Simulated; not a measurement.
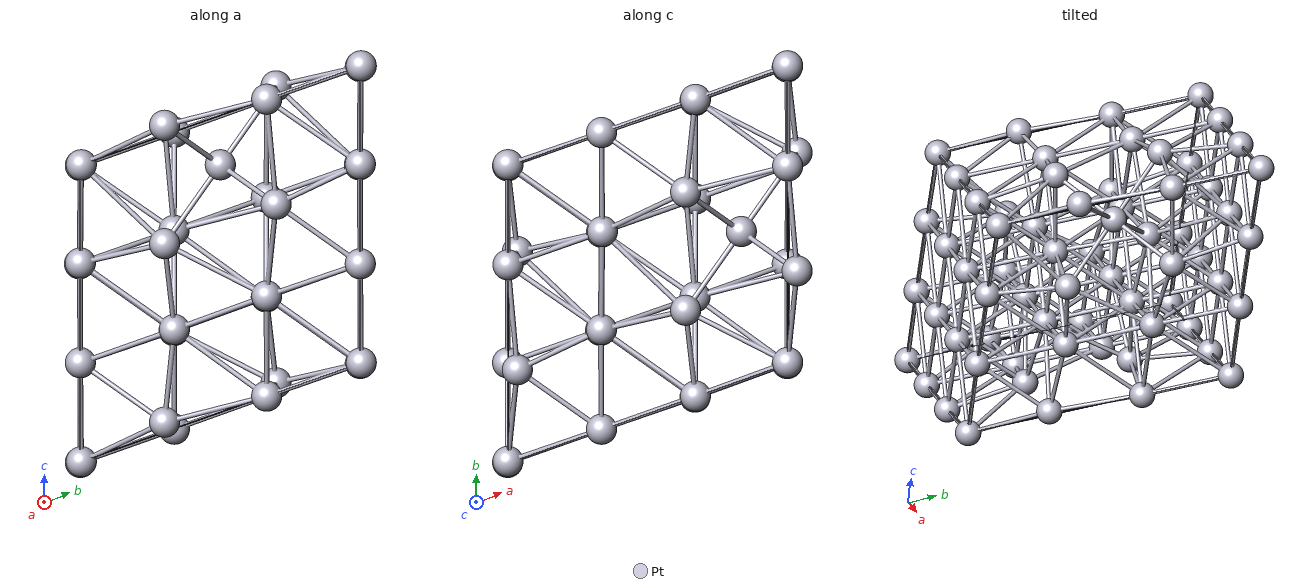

We look at a ball-and-stick model of the crystal along the a axis, along the c axis and slightly off an axis. The simulation cell is drawn as a box.

The box has a = 8.31 Å, b = 8.31 Å, c = 8.31 Å, α = 60.00°, β = 60.00°, γ = 60.00°.

The bonds drawn are Pt–Pt up to 2.82 Å (cut-off distances).

**How many atoms count towards one cell?**

28 (platinum), counting shared atoms by their share.

**What are the crystal system and the lattice centring?**

Face-centred cubic.

The structure comes from a structure listed in the Materials Project, repeated into a supercell with a point defect put in. The atoms were relaxed in a fixed cell with the program, DFT PBEsol, scalar-relativistic, plane waves, PAW.

Run time: the PBEsol relaxation behind this (28 atoms in its input) took 18 min of wall time on 4 threads of Intel Xeon at 2.7 GHz, with a peak memory of 4.4 GiB. The host was shared with other jobs. The program was a development build.
